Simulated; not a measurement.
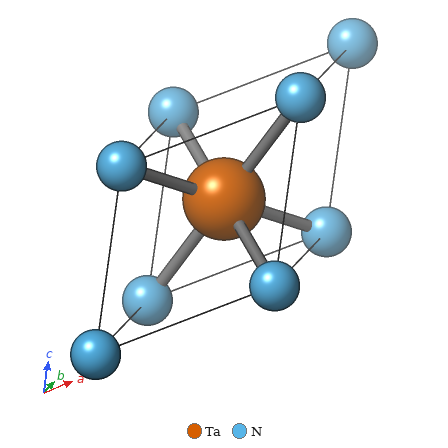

System: TaN, space group Fm-3m (No. 225). The picture shows the cell.

Structure:
```
CELL_PARAMETERS angstrom
0.00000 2.17900 2.17900
2.17900 0.00000 2.17900
2.17900 2.17900 0.00000
ATOMIC_POSITIONS crystal
Ta 0.50000 0.50000 0.50000
N 0.00000 0.00000 0.00000
```

Method: all atoms of one element of a crystal moved along a line, all else fixed, by plane-wave density functional theory with PAW datasets, free energies less that of the undisturbed cell; scalar-relativistic. Level: r2SCAN, no spin polarisation.

wave cutoff 500 eV; k mesh 18×18×18; occupations Gaussian; smearing width 0.15 eV; k shift (0, 0, 0) (mesh steps); start as given; moved element N; direction (0, 0, −1) (Cartesian unit vector).

The points at displacement −0.075, −0.025, 0.05 and 0.1 follow from computed ones by symmetry.

Predict the energy change and force along the direction (sum over moved atoms) against displacement. The displacement takes the values −0.1000, −0.0750, −0.0500, −0.0250, 0.0000, 0.0125, 0.0250, 0.0375, 0.0500, 0.0625, 0.0750, 0.0875, 0.1000 Å.

The energy rises on both sides of the starting structure, which is therefore the lowest of these points. The energy change is 0.0456 eV/cell at displacement −0.1000 Å and 0.0456 eV/cell at 0.1000 Å; the lowest computed point is at displacement 0.0000 Å (0.0000 eV/cell). The force along the direction (sum over moved atoms) falls from 0.95 eV/Å at displacement −0.1000 Å to −0.95 eV/Å at 0.1000 Å, and changes sign near 0.000 Å. The harmonic force constant k (E = k x²/2 near the start) is 8.75 eV/Å².

| displacement (Å) | energy change (eV/cell) | force along the direction (sum over moved atoms) (eV/Å) |
| --- | --- | --- |
| −0.1000 | 0.0456 | 0.95 |
| −0.0750 | 0.0252 | 0.69 |
| −0.0500 | 0.0111 | 0.45 |
| −0.0250 | 0.0027 | 0.22 |
| 0.0000 | 0.0000 | 0.00 |
| 0.0125 | 0.0007 | −0.11 |
| 0.0250 | 0.0027 | −0.22 |
| 0.0375 | 0.0062 | −0.33 |
| 0.0500 | 0.0111 | −0.45 |
| 0.0625 | 0.0174 | −0.57 |
| 0.0750 | 0.0252 | −0.69 |
| 0.0875 | 0.0346 | −0.81 |
| 0.1000 | 0.0456 | −0.95 |

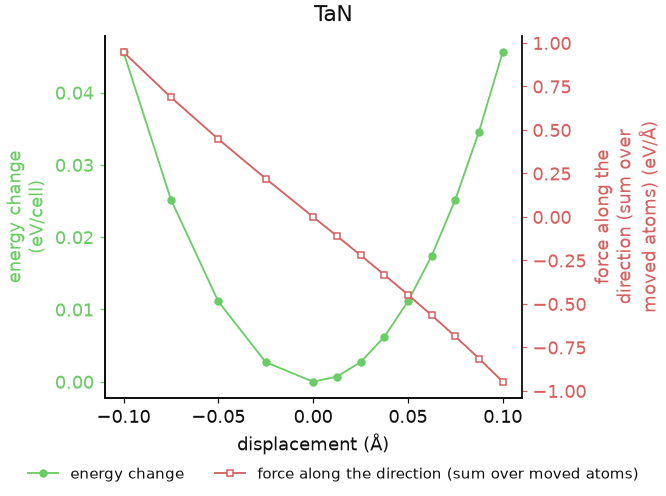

Keep in mind: reference crystal is not relaxed.

Cost: 9 of the runs behind this (r2SCAN single point; inputs of 2 atoms) took 13 to 66 s of wall time each (median 40 s), on one thread of Intel Xeon Platinum 8259CL (Skylake/Cascade Lake) or Intel Xeon at 2.7 GHz. Launch command: `dft run input.yaml --threads 1 --pin off --max-ram 2560MiB --backend cpu --events-out ev --progress --plain --runs-dir out`. The hosts were shared, and the program was a development build.
